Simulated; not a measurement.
LiBe

```xyz
4
Lattice="2.4784 0.0000 0.0822 0.0000 2.9820 0.0000 -0.2362 0.0000 6.6567" Properties=species:S:1:pos:R:3 pbc="T T T"
Li    1.1974    0.0000    1.2204
Li   -0.1869    1.4910    5.4776
Be    1.1104    0.0000    3.8006
Be   -0.0999    1.4910    2.8975
```

Space group P2₁/m; a structure from a database of computed crystals, not necessarily the ambient phase; started from the database_11 prototype, which need not be the ambient phase.

Computed with DFT PBE, scalar-relativistic, plane waves, PAW.

Core electrons are frozen (PAW), and the valence fields are smoothed inside the atomic spheres.

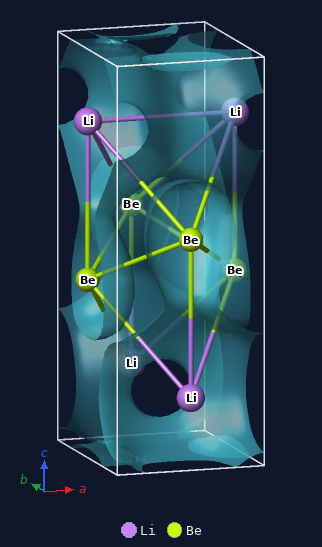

Figure 1. Isosurface of the ELF at 0.55 (cyan), seen slightly off an axis. Core shells and regions of very low density are left out. Sticks mark near contacts.

**What do the ELF domains correspond to?**

At this value the surface marks out one network that runs through the whole crystal, counted in one cell of 4 atoms. Regions shared between cells count once. Profiles from the grid: Be–Be (2.12 Å): the ELF peaks at about 0.70 between the atoms. Li–Li (2.48 Å): the ELF is about 0.15 at the midpoint: no shared electron pair shows on this line.

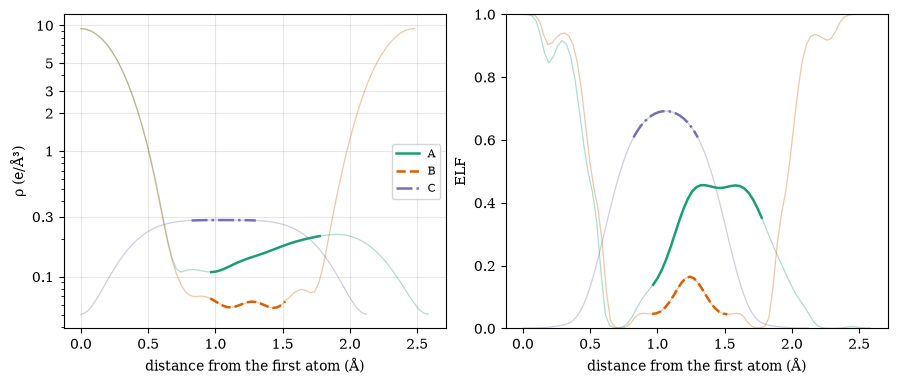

Figure 2. Valence electron density and electron localisation function along straight lines between neighbouring atoms. Thin, pale parts lie inside the atomic spheres.

**Which curve belongs to which contact (Be–Be, Li–Be and Li–Li)? The first atom named is at distance zero.**

Curve A: Li–Be (2.58 Å): ρ at the midpoint is about 0.15 e/Å³; the ELF is about 0.45 at the midpoint. Curve B: Li–Li (2.48 Å): ρ is about 0.06 e/Å³ halfway; the ELF is about 0.15 at the midpoint: no localised pair shows between them. Curve C: Be–Be (2.12 Å): ρ at the midpoint is about 0.28 e/Å³; the ELF peaks at about 0.70 between the atoms.

**Does the calculation give a band gap?**

It has no gap at the Fermi level at this level of theory.

The PBE cell relaxation behind this (4 atoms in its input) needed 7.7 min (wall time) on one thread of Arm Neoverse V1, with a peak memory of 0.56 GiB. The command was `dft run input.yaml --threads 1 --pin off --max-ram 2560MiB --backend cpu --events-out ev --progress --plain --runs-dir out`. The host was shared, and the program was a development build.
